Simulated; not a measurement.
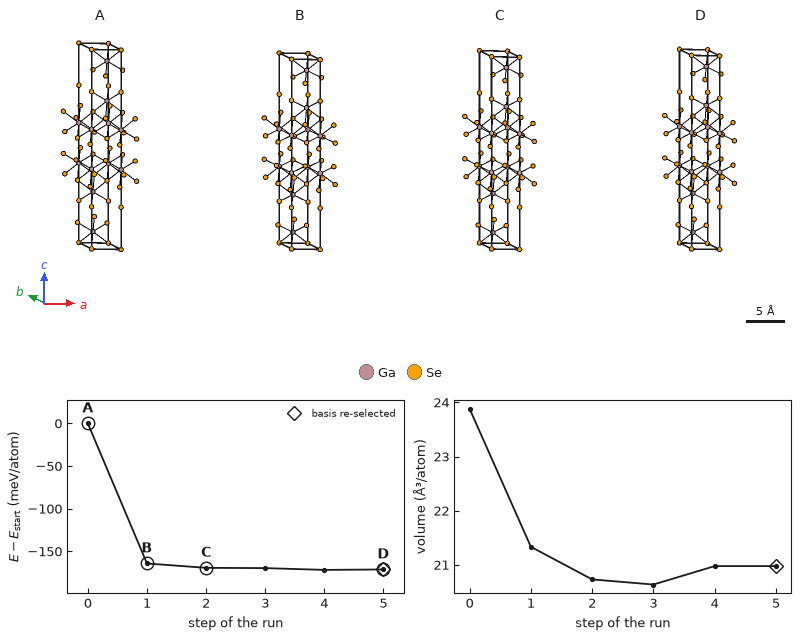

Frames of a relaxation of a crystal of Ga₂Se₃ (a generated structure, set up in R-3m) (coarse preliminary run), marked on the history of the run. The picture is a ball-and-stick view of the conventional cell (3 times the calculation's cell), seen slightly off an axis. Lengths and directions refer to the drawn axes.

Case: Bi → Ga on all its sites, cell and atoms relaxed.

The calculation used DFT PBEsol, scalar-relativistic, plane waves, PAW.

Input
```yaml
crystal:
  lattice:
    - [1.9543806228, 1.1283621787, 9.0248499496]
    - [-1.9543806228, 1.1283621787, 9.0248499496]
    - [0.0, -2.2567243573, 9.0248499496]
  atoms:
    - { symbol: Ga, position: [0.4002545612, 0.4002545612, 0.4002545612] }
    - { symbol: Ga, position: [0.5997454388, 0.5997454388, 0.5997454388] }
    - { symbol: Se, position: [0.0, 0.0, 0.0] }
    - { symbol: Se, position: [0.2116245805, 0.2116245805, 0.2116245805] }
    - { symbol: Se, position: [0.7883754195, 0.7883754195, 0.7883754195] }
basis:
  ecutwfc: 420
kpoints:
  mp_grid: { grid: [6, 6, 6] }
hamiltonian:
  xc: pbesol
scf:
  occupations: { method: gaussian, width: 0.1 }
output:
  forces: true
  stress: true
  eigenvalues: true
relax:
  adjacent_minimum: "off"
  f_tol: 0.05
  max_steps: 60
  cell: { stress_tol: 0.5 }
```

Run as
```bash
dft run input.yaml --threads 1 --pin off --max-ram 2560MiB --backend cpu --events-out ev --progress --plain --runs-dir out
```

Q: Describe the path.

A: The largest moves relative to the cell, 0.21 Å, are those of Se4 and Se5. Se4 goes along +c. Largest moves by element: Se 0.21 Å, Ga 0.02 Å. The drawn cell changes as follows: a = b 3.909 → 3.719 Å (−4.8 %), c 27.075 → 26.267 Å (−3.0 %); the volume changes by −12.2 %. Near-neighbour distances that change, for instance: Ga1–Se5 2.701 → 2.484 Å, Ga1–Se3 2.894 → 2.764 Å. Among the angles between lasting bonds that change: Se4–Ga2–Se4 92.7° → 97.0°, Ga2–Se4–Ga2 92.7° → 97.0°, Se3–Ga2–Se4 174.6° → 171.1°. The space group stays R-3m (No. 166). After 4 accepted moves (5 points after the start) the energy has fallen by 171 meV per atom. Largest force component: 1.5 eV/Å at the start, 0.0028 eV/Å at the end. The pressure goes from −9.23 to 0.06 GPa. At 1 point the geometry stayed and the basis and grid were re-selected for the new cell (energy shift of 0.5 meV per atom at most each time). Cost: 46 s on 1 thread of Intel(R) Xeon(R) Platinum 8488C (Sapphire Rapids), with other jobs on the host, peak memory 0.53 GiB. From step 0 to 1: Se atoms move most (0.17 Å), volume −10.7 %, energy −164 meV per atom. From step 1 to 2: Ga atoms move most (0.08 Å), volume −2.8 %, energy −5.1 meV per atom. From step 2 to 5: Ga atoms move most (0.03 Å), volume +1.2 %, energy −1.9 meV per atom.

Limits of the set-up: layers or molecules are held without a dispersion correction, so their spacing is unreliable.
